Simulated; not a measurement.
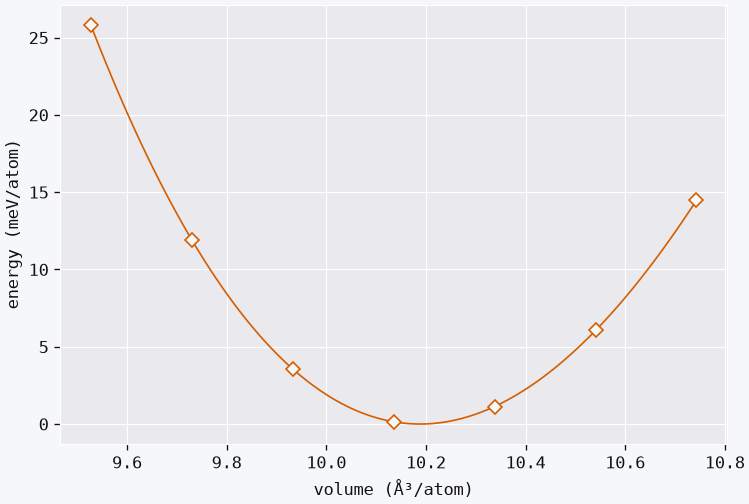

The figure shows the energy against volume for CuO, space group C2/c (No. 15).

Cell as given: a = 2.900 Å, b = 2.900 Å, c = 5.129 Å, α = 97.69°, β = 97.69°, γ = 72.31°; 4 atoms.

Computed with an electronic-structure code: plane-wave DFT, no spin polarisation; energies at scaled volumes of the given cell, shape and fractions fixed, counted from the fit's minimum, third-order Birch-Murnaghan fit. Level: revPBE with D3(BJ).

k mesh 10×10×5; occupations Fermi–Dirac; smearing width 0.05 eV; potentials built-in PAW; wave cutoff 420 eV; density cutoff 1680 eV.

Question: Give the fitted equation-of-state parameters.

Answer: A third-order Birch–Murnaghan fit gives V0 = 10.19 Å³/atom, B0 = 170 GPa and B′ = 4.7.

Keep in mind: the functional was run on potentials made for another functional; the atomic fractions, and in a volume scan the shape, are frozen while scaling, which makes layered, chain and framework solids too stiff.

The revPBE+D3(BJ) equation of state behind this (4 atoms in its input) needed 1.7 min on 2 threads of Intel Xeon at 2.5 GHz (Skylake/Cascade Lake). The host was shared with other jobs. The program was a development build.
